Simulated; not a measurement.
This input was run:

```
crystal:
  lattice:
    - [4.1426523319, 0.0, 0.0]
    - [-2.071326166, 3.5876421585, 0.0]
    - [0.0, 0.0, 5.0402725352]
  atoms:
    - { symbol: Al, position: [0.0, 0.0, 0.0] }
    - { symbol: Al, position: [0.3333333333, 0.6666666667, 0.3511894956] }
    - { symbol: Al, position: [0.6666666667, 0.3333333333, 0.6488105044] }
    - { symbol: Cu, position: [0.3333333333, 0.6666666667, 0.8401750536] }
    - { symbol: Cu, position: [0.6666666667, 0.3333333333, 0.1598249464] }
basis:
  ecutwfc: 420
kpoints:
  mp_grid: { grid: [12, 12, 8] }
  band_path:
    path:
      - [[0.0, 0.0, 0.0], [0.5, 0.0, 0.0], [0.33333333, 0.33333333, 0.0], [0.0, 0.0, 0.0], [0.0, 0.0, 0.5], [0.5, 0.0, 0.5], [0.33333333, 0.33333333, 0.5], [0.0, 0.0, 0.5]]
      - [[0.5, 0.0, 0.5], [0.5, 0.0, 0.0]]
      - [[0.33333333, 0.33333333, 0.5], [0.33333333, 0.33333333, 0.0]]
    npoints: 14
hamiltonian:
  xc: pbe
scf:
  occupations: { method: gaussian, width: 0.1 }
  n_extra_bands: 12
output:
  forces: true
  stress: true
  eigenvalues: true
  populations: true
  dos: { projected: true, de: 0.02, nscf_kmesh: { grid: [18, 18, 12] } }
  bader: true
  write_density: true
  write_potential: true
  elf: true
  volumetric_format: npy
```

Run as:
```bash
dft run input.yaml --threads 1 --pin off --max-ram 2560MiB --backend cpu --events-out ev --progress --plain --runs-dir out
```

What does the calculation give for the electronic structure? The path is Γ–M–K–Γ–A–L–H–A|L–M|H–K.

A metal: 5 bands cross the Fermi level along this path. Bands cross the Fermi level on Γ–M, M–K, K–Γ, Γ–A, A–L, H–A and L–M, and not on L–H and H–K. At K the nearest levels lie 0.54 eV below and 0.29 eV above the Fermi level.

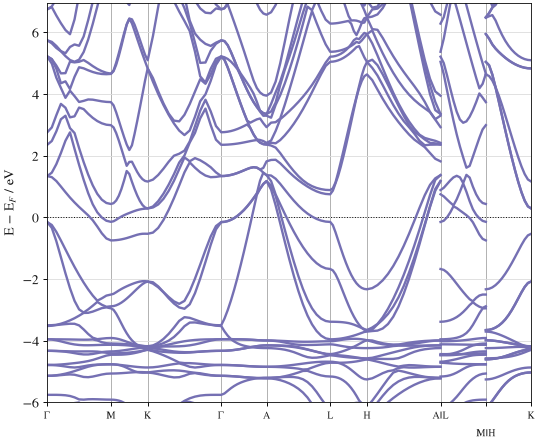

Band structure. Energies are counted from the Fermi level.

Run time: a run of the PBE single point behind this (5 atoms in its input) took 71 s (wall time) on one thread of Intel Xeon 6975P-C (Granite Rapids), with a peak memory of 0.84 GiB. The host was shared, so the time is rough. The program was a development build.
